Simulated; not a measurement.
System: LiZn$_{16}$ (cell with a defect).

```yaml
crystal:
  lattice:
    - [-3.92881, -3.92881, -3.92881]
    - [-3.92881, 3.92881, 3.92881]
    - [3.92881, 3.92881, -3.92881]
  atoms:
    - { symbol: Zn, position: [0.68771, 0.93620, 0.25590] }
    - { symbol: Zn, position: [0.47441, 0.01174, 0.54953] }
    - { symbol: Zn, position: [0.17829, 0.93370, 0.74815] }
    - { symbol: Zn, position: [0.75686, 0.52064, 0.69843] }
    - { symbol: Zn, position: [0.89679, 0.38887, 0.99056] }
    - { symbol: Zn, position: [0.47588, 0.22351, 0.24716] }
    - { symbol: Zn, position: [0.25593, 0.23600, 0.47978] }
    - { symbol: Zn, position: [0.05802, 0.28363, 0.72587] }
    - { symbol: Zn, position: [0.96147, 0.01160, 0.03642] }
    - { symbol: Zn, position: [0.74789, 0.84038, 0.59105] }
    - { symbol: Zn, position: [0.42616, 0.66867, 0.74235] }
    - { symbol: Zn, position: [0.52409, 0.43144, 0.98070] }
    - { symbol: Zn, position: [0.32026, 0.51935, 0.26373] }
    - { symbol: Zn, position: [0.95032, 0.43032, 0.40589] }
    - { symbol: Zn, position: [0.22681, 0.75631, 0.03118] }
    - { symbol: Zn, position: [0.98084, 0.77954, 0.29890] }
    - { symbol: Li, position: [0.60398, 0.08077, 0.97550] }
```

Computed without spin polarisation.

The calculation used DFT PBE, scalar-relativistic, plane waves, PAW.

Question: What can the converged valence pseudo-density and electron localisation function tell about the bonding?

Answer: Li–Zn (2.30 Å): ρ at the midpoint is about 0.24 e/Å³; the ELF is about 0.30 at the midpoint.
Zn–Zn (2.44 Å): ρ is about 0.33 e/Å³ halfway; the ELF is about 0.30 at the midpoint (no localised pair shows between them).
Li–Zn (2.36 Å): the density is about 0.23 e/Å³ at the midpoint; the ELF is about 0.30 at the midpoint: no shared electron pair shows on this line.

Question: Does the calculation make it a metal, or give it a gap?

Answer: It has no gap at the Fermi level at this level of theory.

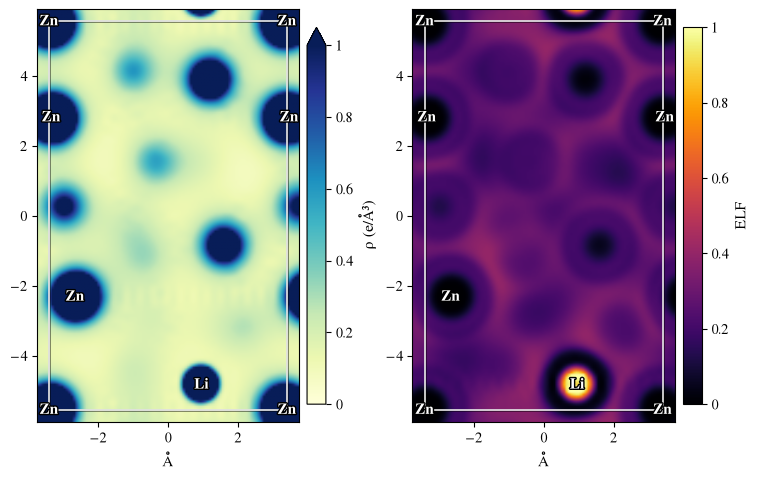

Computed valence pseudo-density and electron localisation function on the (011) plane of the calculation cell, in this order. Atoms just off the plane (Zn, 0.5 Å away) can leave unmarked features too.

The density is the valence pseudo-density of a PAW calculation; it isn't the true density close to the nuclei.

The PBE relaxation behind this (17 atoms in its input) took 12 min of wall time on 4 threads of Intel Xeon Platinum 8488C (Sapphire Rapids), with a peak memory of 1.4 GiB. Launch command: `dft run input.yaml --threads 4 --pin off --max-ram 8192MiB --backend cpu --events-out ev --progress --plain --runs-dir out`. The host was shared, so the time is rough. The program was a development build.
